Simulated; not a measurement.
## Single-point calculation, with input and output: ZrSe3 (part 1 of 2)

The run: single-point calculation of ZrSe3 (8 atoms in the cell). Method and program: DFT, HSE06, plane waves, PAW, no spin polarisation (unnamed code).

The structure derives from an entry of the Crystallography Open Database. The geometry comes from this level: r2scan-rvv10. Figures and captions count atoms from 1; the log counts them from 0 in places.

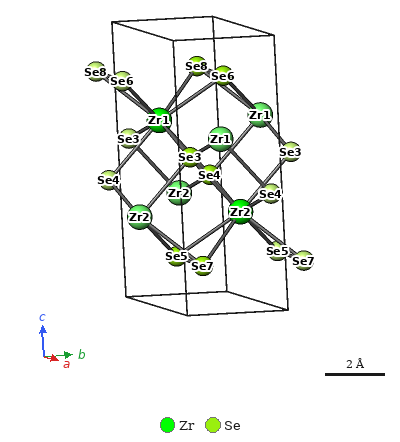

Fig. 1: The structure (ball-and-stick view of the cell of the calculation, seen slightly off an axis; neighbours outside the cell are drawn fainter; atoms are numbered from 1 in the order of the input).

### Results in brief

```csv
quantity,value
outcome,converged
space group (tolerance 0.01 Å),P2₁/m (11)
electrons treated,120
free energy,−41204.3831 eV
Fermi energy,8.858 eV
gap on the k-point mesh,1.18 eV
pressure,0.41 GPa
largest force (length of the vector),0.824 eV/Å
hardware,"4 threads of Arm Neoverse N1, 98 GiB of memory available, shared host"
wall time,3.8 min (CPU time 14 min)
peak memory,2.7 GiB
```

### Notes

The program warns: the exchange loop's threshold is looser than advised for the stress; the SCF threshold is looser than advised for the printed stress.

### Input file
```yaml
crystal:
  lattice:
    - [5.456740334, 0.0, -0.0048202603]
    - [0.0, 3.7637500363, 0.0]
    - [-1.2480608625, 0.0, 9.3973263669]
  atoms:
    - { symbol: Zr, position: [0.2855626284, 0.25, 0.6562981111] }
    - { symbol: Zr, position: [0.7144373716, 0.75, 0.3437018889] }
    - { symbol: Se, position: [0.7630853494, 0.25, 0.5547516668] }
    - { symbol: Se, position: [0.2369146506, 0.75, 0.4452483332] }
    - { symbol: Se, position: [0.4564100323, 0.25, 0.1734311324] }
    - { symbol: Se, position: [0.5435899677, 0.75, 0.8265688676] }
    - { symbol: Se, position: [0.8849707413, 0.25, 0.167758859] }
    - { symbol: Se, position: [0.1150292587, 0.75, 0.832241141] }
kpoints:
  mp_grid: { grid: [2, 4, 2] }
  band_path:
    path:
      - [0.0, 0.0, 0.0]
      - [0.0, 0.5, 0.0]
      - [0.0, 0.5, 0.5]
      - [0.0, 0.0, 0.5]
      - [-0.5, 0.0, 0.5]
      - [-0.5, 0.5, 0.5]
      - [-0.5, 0.5, 0.0]
      - [-0.5, 0.0, 0.0]
      - [-0.1, 0.0, 0.0]
    npoints: 1
hamiltonian:
  xc: hse06
scf:
  occupations: { method: fixed }
  n_extra_bands: 6
output:
  forces: true
  stress: true
  eigenvalues: true
```

Launched with:
```bash
dft run input.yaml --threads 4 --pin off --max-ram 5529MiB --backend cpu --events-out ev --progress --plain --runs-dir out
```

### Output
```
Warning: output.stress: scf.convergence.dr2_threshold = 1e-7 eV (the SCF's general default) is looser than the 8e-10 eV advised for a printed stress (1e-10 eV for each atom of the cell: 8). What an SCF threshold leaves in a stress goes as its square root, and in the free energy as the threshold itself, and one threshold admits the most on a small cell: of the crystals measured, under no hybrid functional and no lock of the moments, on runs that ended without the residual-converged pass, on stresses that held no estimate of that error, the worst erred by over 100 MPa in a component at 1e-7 eV an atom and by under 5 at 1e-10. Set scf.convergence.dr2_threshold to 8e-10 eV or tighter. The threshold is an SCF's pass mark: one that does not reach it within its budget of iterations ends unconverged, or closes short of it on a stop that the run arms, and scf.convergence.dr2_threshold's page says what that costs each kind of run
Warning: output.stress: scf.exx.energy_threshold = 1e-6 eV is looser than the 8e-8 eV advised for a stress under a hybrid functional (1e-8 eV for each atom of the cell: 8). Every SCF of the exchange loop can meet its threshold on dr2 while the loop round them stops early: no threshold on dr2 bounds what that leaves in the stress. Set scf.exx.energy_threshold to 8e-8 eV or tighter. The threshold is the loop's pass mark: a loop that does not reach it within its budget of cycles ends unconverged, and scf.exx.energy_threshold's page has the law
scf.n_extra_bands = 6 over 60 filled bands (N_el = 120.0): the run solves 66 bands
Engine: dft, aarch64-unknown-linux-gnu
Pseudopotentials: kind: paw
Pseudopotential: Zr, paw, valence charge 12, recommended cutoff 420 eV (normal), Zr.paw
Pseudopotential: Se, paw, valence charge 16, recommended cutoff 420 eV (normal), Se.paw
Functional definition: HSE06
  parameter a = 0.25
  parameter omega = 0.11/bohr
  exchange = pbe_x - a*pbe_x_sr(omega) + a*exact_x_sr(omega)
  correlation = pbe_c
davidson cushion auto → on  (no smearing: the cushion is to keep the highest requested band from converging to the state above it; pin scf.eigensolver.cushion to override)
Crystal: 8 atoms, lattice volume = 192.978 Å³
Basis set: ecut = 420 eV, 3759 PW (Γ), exchange–correlation on 80×54×128 points (8 copies of the dense FFT grid, shifted against one another)
Bands: 66, of which v1, the nominal top of the filled ones, is band 60 counted from 1 (59 counted from 0)
Symmetry: 4 space group operations
Space group: P21/m (ITA 11), of the structure as read, at distance tolerance 5.8e-5 Å
k-points: 12 of 16
Non-local potential: Zr, projectors of the file, l = 0: 3, l = 1: 2, l = 2: 2, l = 3: 2
Non-local potential: Se, projectors of the file, l = 0: 2, l = 1: 2, l = 2: 3, l = 3: 1
PAW form: soft (Blöchl's): semilocal exchange-correlation on the pseudo side does not see the compensation charge
PAW frozen core: Zr, regenerated for the run's functional, and the local potential with it (the file was generated under x = pbe(κ = 0.804, μ = 0.2195149727645171), c = pbe(β = 0.06672455060314922))
PAW frozen core: Se, regenerated for the run's functional, and the local potential with it (the file was generated under x = pbe(κ = 0.804, μ = 0.2195149727645171), c = pbe(β = 0.06672455060314922))
PAW one-centre angular grid: Zr, 590 points (default); XC on 64 Gauss nodes
PAW one-centre angular grid: Se, 590 points (default); XC on 64 Gauss nodes
Initial density: superposition of atomic densities (neutral atoms: chi_scale 0, normalization atom), corrected by the library's trained network
Initial wavefunctions: pseudopotential atomic-orbital guess
Functional: x = pbe(κ = 0.804, μ = 0.2195149727645171), c = pbe(β = 0.06672455060314922), warm-up for x = pbe(κ = 0.804, μ = 0.2195149727645171) + 0.25 (exact − pbe) at short range (hse, ω = 0.20786987370883472 Å⁻¹), c = pbe(β = 0.06672455060314922); HSE06 as pw.x's `hse` composes it (authors' and Libxc's form: `xc: wpbeh`)
SCF iter   1: F=—  HF=-41190.217580 eV  |F-HF|=—  |Δ(HF+E_count)|=         —  Δρ=5.03e-3  dr2=5.64e-2  ethr=1.77e-3  ⟨swp⟩=5.2  Hψ=3079  notcnv=0
preconditioner: auto → none  [insulator: Δε(μ)=0.500 eV  Ē_g=7.534 eV  n_scr=56 (ndim 8)  ℏωp=17.7 eV  f_vac=0.062]
SCF iter   2: F=—  HF=-41190.236636 eV  |F-HF|=—  |Δ(HF+E_count)|=   1.91e-2  Δρ=3.48e-3  dr2=1.39e-1  ethr=4.70e-5  ⟨swp⟩=4.0  Hψ=2174  notcnv=0
SCF iter   3: F=—  HF=-41190.223555 eV  |F-HF|=—  |Δ(HF+E_count)|=   1.31e-2  Δρ=2.33e-3  dr2=3.93e-2  ethr=4.70e-5  ⟨swp⟩=3.8  Hψ=1997  notcnv=0
iter 4 solved again at ethr=3.21e-6 eV; its pass at ethr=3.27e-5 eV (dr2=3.85e-3 eV) is discarded
SCF iter   4: F=—  HF=-41190.220437 eV  |F-HF|=—  |Δ(HF+E_count)|=   3.12e-3  Δρ=9.53e-4  dr2=3.83e-3  ethr=3.21e-6  ⟨swp⟩=2.2  Hψ=3530  notcnv=0
SCF iter   5: F=—  HF=-41190.220541 eV  |F-HF|=—  |Δ(HF+E_count)|=   1.04e-4  Δρ=3.41e-4  dr2=2.34e-4  ethr=3.19e-6  ⟨swp⟩=3.0  Hψ=1875  notcnv=0
SCF iter   6: F=-41190.220639 eV  HF=-41190.220626 eV  |F-HF|=1.25e-5  |Δ(HF+E_count)|=   8.56e-5  Δρ=1.10e-4  dr2=1.09e-5  ethr=1.95e-7  ⟨swp⟩=3.8  Hψ=2098  notcnv=0
SCF 1 stopped early in 6 iterations: F = -41190.220639 eV  dr2 = 1.09e-5
  greatest PAW one-centre occupation: 1.000 electrons in one spin orbital (limit 2), on the Se atom at site 7 (counted from 0), in its partial waves of l = 2
Initial density: handed on by an earlier stage of this run
Initial wavefunctions: those handed on with the density
Functional: x = pbe(κ = 0.804, μ = 0.2195149727645171) + 0.25 (exact − pbe) at short range (hse, ω = 0.20786987370883472 Å⁻¹), c = pbe(β = 0.06672455060314922); HSE06 as pw.x's `hse` composes it (authors' and Libxc's form: `xc: wpbeh`)
Exchange kernel: α = 0.2500, screened, ω = 0.2079 Å⁻¹, Wigner–Seitz truncation, v(0) = 1003.7390 eV·Å³, q-mesh 2×4×2, nearest image of the exchange supercell L = 10.91 Å, pair-density grid 24×18×40, without the augmentation charges, whose exchange is taken in its separable form by FFT convolution over the k-point mesh (sized by the pseudopotential files, 40×27×64 at the most), smooth part of the exact exchange by density-matrix convolution
Frozen-core exchange: fock
SCF iter   1: F=—  HF=-41204.453096 eV  |F-HF|=—  |Δ(HF+E_count)|=         —  Δρ=7.81e-3  dr2=3.46e-1  ethr=9.09e-8  ⟨swp⟩=8.8  Hψ=4716  notcnv=0
preconditioner: auto → none  [insulator: Δε(μ)=1.170 eV  Ē_g=9.065 eV  n_scr=56 (ndim 8)  ℏωp=17.7 eV  f_vac=0.062]
SCF iter   2: F=—  HF=-41204.422257 eV  |F-HF|=—  |Δ(HF+E_count)|=   3.08e-2  Δρ=7.11e-3  dr2=4.43e-1  ethr=9.09e-8  ⟨swp⟩=7.2  Hψ=4357  notcnv=0
SCF iter   3: F=—  HF=-41204.348854 eV  |F-HF|=—  |Δ(HF+E_count)|=   7.34e-2  Δρ=2.26e-3  dr2=3.14e-2  ethr=9.09e-8  ⟨swp⟩=6.9  Hψ=3969  notcnv=0  defer=6
SCF iter   4: F=—  HF=-41204.384070 eV  |F-HF|=—  |Δ(HF+E_count)|=   3.52e-2  Δρ=2.03e-3  dr2=1.28e-2  ethr=9.09e-8  ⟨swp⟩=5.0  Hψ=3478  notcnv=0
SCF iter   5: F=—  HF=-41204.380758 eV  |F-HF|=—  |Δ(HF+E_count)|=   3.31e-3  Δρ=9.15e-4  dr2=1.10e-3  ethr=9.09e-8  ⟨swp⟩=5.0  Hψ=2962  notcnv=0
SCF iter   6: F=—  HF=-41204.382241 eV  |F-HF|=—  |Δ(HF+E_count)|=   1.48e-3  Δρ=2.93e-4  dr2=5.59e-4  ethr=9.09e-8  ⟨swp⟩=4.2  Hψ=2373  notcnv=0
SCF iter   7: F=-41204.382129 eV  HF=-41204.382134 eV  |F-HF|=4.95e-6  |Δ(HF+E_count)|=   1.07e-4  Δρ=7.52e-5  dr2=1.41e-5  ethr=9.09e-8  ⟨swp⟩=4.0  Hψ=2108  notcnv=0
SCF 2 stopped early in 7 iterations: F = -41204.382129 eV  dr2 = 1.41e-5
  Residual-converged pass: ⟨swp⟩=3.8  Hψ=3093  notcnv=0  max |occ|·‖R‖ = 5.9e-6 eV (tolerance 6.7e-6 eV)  dr2=1.42e-5  dr2_onsite=9.98e-7  max |Δocc| = 0.0e0
hybrid outer 1: dexx = +4.768e-2 eV, tail = 4.01e-4 eV
Exchange kernel: α = 0.2500, screened, ω = 0.2079 Å⁻¹, Wigner–Seitz truncation, v(0) = 1003.7390 eV·Å³, q-mesh 2×4×2, nearest image of the exchange supercell L = 10.91 Å, pair-density grid 24×18×40, without the augmentation charges, whose exchange is taken in its separable form by FFT convolution over the k-point mesh (sized by the pseudopotential files, 40×27×64 at the most), smooth part of the exact exchange by density-matrix convolution
Frozen-core exchange: fock
SCF iter   1: F=—  HF=-41204.383063 eV  |F-HF|=—  |Δ(HF+E_count)|=         —  Δρ=5.83e-5  dr2=1.21e-5  ethr=1.67e-6  ⟨swp⟩=2.6  Hψ=1766  notcnv=0
preconditioner: auto → none  [insulator: Δε(μ)=1.186 eV  Ē_g=8.889 eV  n_scr=56 (ndim 8)  ℏωp=17.7 eV  f_vac=0.064]
SCF iter   2: F=—  HF=-41204.383068 eV  |F-HF|=—  |Δ(HF+E_count)|=   5.02e-6  Δρ=2.85e-5  dr2=1.75e-6  ethr=7.08e-9  ⟨swp⟩=4.0  Hψ=2905  notcnv=0
SCF iter   3: F=—  HF=-41204.383072 eV  |F-HF|=—  |Δ(HF+E_count)|=   4.59e-6  Δρ=1.84e-5  dr2=5.45e-7  ethr=9.92e-10  ⟨swp⟩=4.7  Hψ=2560  notcnv=0  defer=3
SCF iter   4: F=—  HF=-41204.383072 eV  |F-HF|=—  |Δ(HF+E_count)|=   1.18e-7  Δρ=5.73e-6  dr2=6.44e-8  ethr=4.10e-10  ⟨swp⟩=3.0  Hψ=1923  notcnv=0
SCF iter   5: F=—  HF=-41204.383072 eV  |F-HF|=—  |Δ(HF+E_count)|=   3.18e-7  Δρ=2.59e-6  dr2=2.16e-8  ethr=2.77e-11  ⟨swp⟩=5.4  Hψ=2345  notcnv=0  defer=15
SCF iter   6: F=—  HF=-41204.383072 eV  |F-HF|=—  |Δ(HF+E_count)|=   5.02e-9  Δρ=8.25e-7  dr2=3.89e-9  ethr=1.71e-11  ⟨swp⟩=3.2  Hψ=2017  notcnv=0
SCF iter   7: F=—  HF=-41204.383072 eV  |F-HF|=—  |Δ(HF+E_count)|=  8.73e-10  Δρ=3.35e-7  dr2=3.13e-9  ethr=2.35e-12  ⟨swp⟩=3.0  Hψ=2016  notcnv=0
SCF iter   8: F=-41204.383072 eV  HF=-41204.383072 eV  |F-HF|=6.69e-10  |Δ(HF+E_count)|=   2.08e-8  Δρ=6.82e-7  dr2=1.36e-9  ethr=1.92e-12 (applied; sched 1.00e-12)  ⟨swp⟩=6.7  Hψ=2287  notcnv=0
SCF 3 converged in 8 iterations: F = -41204.383072 eV  dr2 = 1.36e-9
  Residual-converged pass: ⟨swp⟩=3.0  Hψ=1750  notcnv=0  max |occ|·‖R‖ = 8.9e-7 eV (tolerance 8.9e-7 eV)  dr2=1.36e-9  dr2_onsite=4.26e-11  max |Δocc| = 0.0e0
hybrid outer 2: dexx = +7.339e-6 eV, tail = 1.24e-7 eV, Δε = 3.38e-3 eV (about 1.17e-4 eV left of the loop's levels), ΔF = 4.91e-3 eV/Å (tail 1.01e-3)
Exchange kernel: α = 0.2500, screened, ω = 0.2079 Å⁻¹, Wigner–Seitz truncation, v(0) = 1003.7390 eV·Å³, q-mesh 2×4×2, nearest image of the exchange supercell L = 10.91 Å, pair-density grid 24×18×40, without the augmentation charges, whose exchange is taken in its separable form by FFT convolution over the k-point mesh (sized by the pseudopotential files, 40×27×64 at the most), smooth part of the exact exchange by density-matrix convolution
Frozen-core exchange: fock
SCF iter   1: F=—  HF=-41204.383073 eV  |F-HF|=—  |Δ(HF+E_count)|=         —  Δρ=1.68e-6  dr2=4.68e-9  ethr=5.16e-10  ⟨swp⟩=5.5  Hψ=1890  notcnv=0
preconditioner: auto → none  [insulator: Δε(μ)=1.185 eV  Ē_g=8.889 eV  n_scr=56 (ndim 8)  ℏωp=17.7 eV  f_vac=0.064]
SCF iter   2: F=-41204.383073 eV  HF=-41204.383073 eV  |F-HF|=1.02e-10  |Δ(HF+E_count)|=  6.98e-10  Δρ=4.70e-7  dr2=7.02e-10  ethr=3.54e-12  ⟨swp⟩=4.0  Hψ=2951  notcnv=0
SCF 4 converged in 2 iterations: F = -41204.383073 eV  dr2 = 7.02e-10
  Residual-converged pass: ⟨swp⟩=2.0  Hψ=1455  notcnv=0  max |occ|·‖R‖ = 9.8e-7 eV (tolerance 1.1e-6 eV)  dr2=7.04e-10  dr2_onsite=8.79e-11  max |Δocc| = 0.0e0
```
